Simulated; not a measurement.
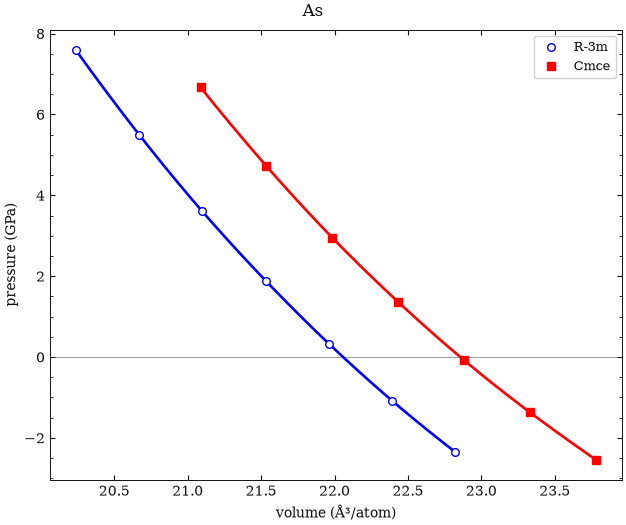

Pressure against volume, with one curve for each structure, for As.

Settings that differ: R-3m: k mesh 9×9×9; Cmce: k mesh 8×8×6.

The fitted equilibrium volumes, smallest first, are R-3m 22.059, Cmce 22.858 Å³/atom. The fitted bulk moduli, smallest first, are Cmce 69.9, R-3m 74.0 GPa. For R-3m, the pressure falls from 7.59 GPa at volume 20.24 Å³/atom to −2.35 GPa at 22.82 Å³/atom, and changes sign near 22.06 Å³/atom. For Cmce, the pressure falls from 6.67 GPa at volume 21.09 Å³/atom to −2.54 GPa at 23.78 Å³/atom, and changes sign near 22.86 Å³/atom.

Computed with an electronic-structure code: plane-wave DFT, no spin polarisation; energies at scaled volumes of the given cell, shape and fractions fixed, counted from the fit's minimum, third-order Birch-Murnaghan fit. Level: r2SCAN.

occupations Fermi–Dirac; smearing width 0.05 eV; potentials built-in PAW; wave cutoff 500 eV; density cutoff 2000 eV.

Keep in mind: the atomic fractions, and in a volume scan the shape, are frozen while scaling, which makes layered, chain and framework solids too stiff.

Timing: of two timed runs behind this (r2SCAN equation of state; inputs of 2 to 4 atoms), the shorter took 36 s of wall time and the longer 78 s, on 2 threads of Arm Neoverse V1 or Intel Xeon Platinum 8488C (Sapphire Rapids). The hosts were shared, so the times are rough. The program was a development build.
